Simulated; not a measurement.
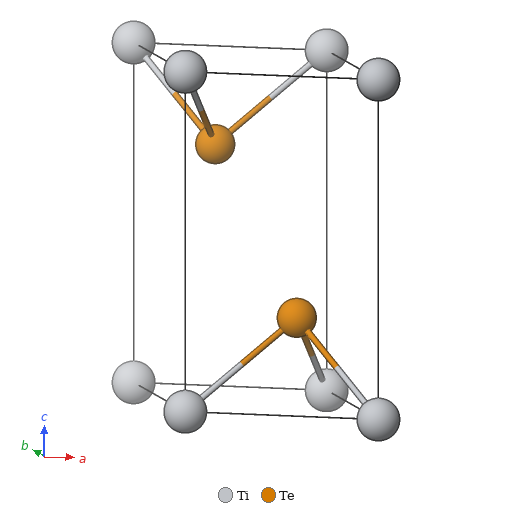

System: TiTe₂, space group P-3m1 (No. 164). The picture shows the conventional cell.

Starting cell:
```cif
data_structure
_symmetry_space_group_name_H-M 'P 1'
_symmetry_Int_Tables_number 1
_cell_length_a 3.7770
_cell_length_b 3.7770
_cell_length_c 6.4980
_cell_angle_alpha 90.000
_cell_angle_beta 90.000
_cell_angle_gamma 120.000
_cell_volume 80.28
loop_
_atom_site_label
_atom_site_type_symbol
_atom_site_fract_x
_atom_site_fract_y
_atom_site_fract_z
_atom_site_occupancy
Ti1 Ti 0.00000 0.00000 0.00000 1
Te1 Te 0.66667 0.33333 0.26280 1
Te2 Te 0.33333 0.66667 0.73720 1
```

Computed with an electronic-structure code: periodic Kohn-Sham DFT of a crystal at fixed atoms, scaled to the stated factor times the given cell; pressure positive in compression, energy less spherical unpolarised free atoms. Level: PBEsol.

| setting | value |
| --- | --- |
| method | all-electron LAPW |
| relativity | scalar |
| k mesh | 13×13×7 |
| occupations | Fermi–Dirac |
| smearing width | 0.03 eV |
| basis error target | 1 (meV/atom) |
| nucleus | Gaussian |

V(given) is 26.76 Å³/atom.

Predict the energy less free atoms and pressure against V/V(given). The V/V(given) takes the values 0.94, 0.96, 0.98, 0.99, 1.00, 1.01, 1.02, 1.04, 1.06.

A third-order Birch–Murnaghan fit gives V0 = 25.83 Å³/atom, B0 = 69.2 GPa and B′ = 4.2. The energy less free atoms is −5.4616 eV/atom at V/V(given) 0.94 and −5.4201 eV/atom at 1.06; the lowest computed point is at V/V(given) 0.96 (−5.4655 eV/atom), in a single well. The pressure falls from 1.954 GPa at V/V(given) 0.94 to −5.323 GPa at 1.06, and changes sign near 0.97.

```
V/V(given)  energy less free atoms (eV/atom)  pressure (GPa)
      0.94                           -5.4616           1.954
      0.96                           -5.4655           0.397
      0.98                           -5.4644          -1.002
      0.99                           -5.4622          -1.649
      1.00                           -5.4589          -2.261
      1.01                           -5.4547          -2.843
      1.02                           -5.4494          -3.393
      1.04                           -5.4364          -4.410
      1.06                           -5.4201          -5.323
```

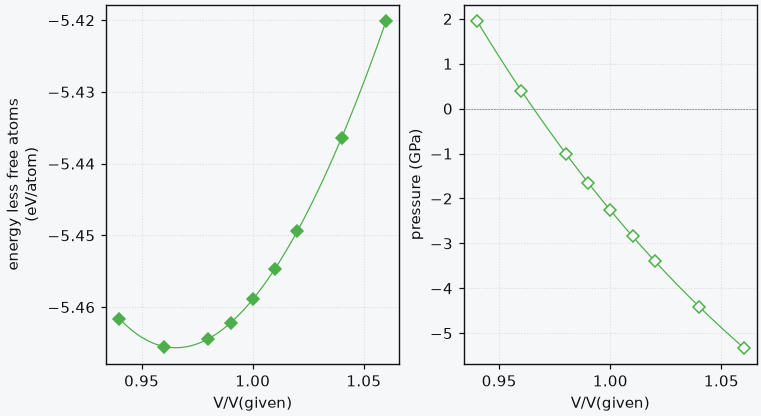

Keep in mind: no spin-orbit coupling on heavy atoms; the atomic fractions, and in a volume scan the shape, are frozen while scaling, which makes layered, chain and framework solids too stiff.

Cost: 9 timed runs behind this (inputs of 3 atoms) took 38 s to 2.7 min of wall time each (median 1.7 min), on one thread of AMD EPYC 7R43 (Zen 3) or Intel Xeon 6975P-C (Granite Rapids). Launch command: `dft run input.yaml --threads 1 --pin off --max-ram 4096MiB --backend cpu --events-out ev --progress --plain --runs-dir out`. The hosts were shared, so the times are rough. The program was a development build.
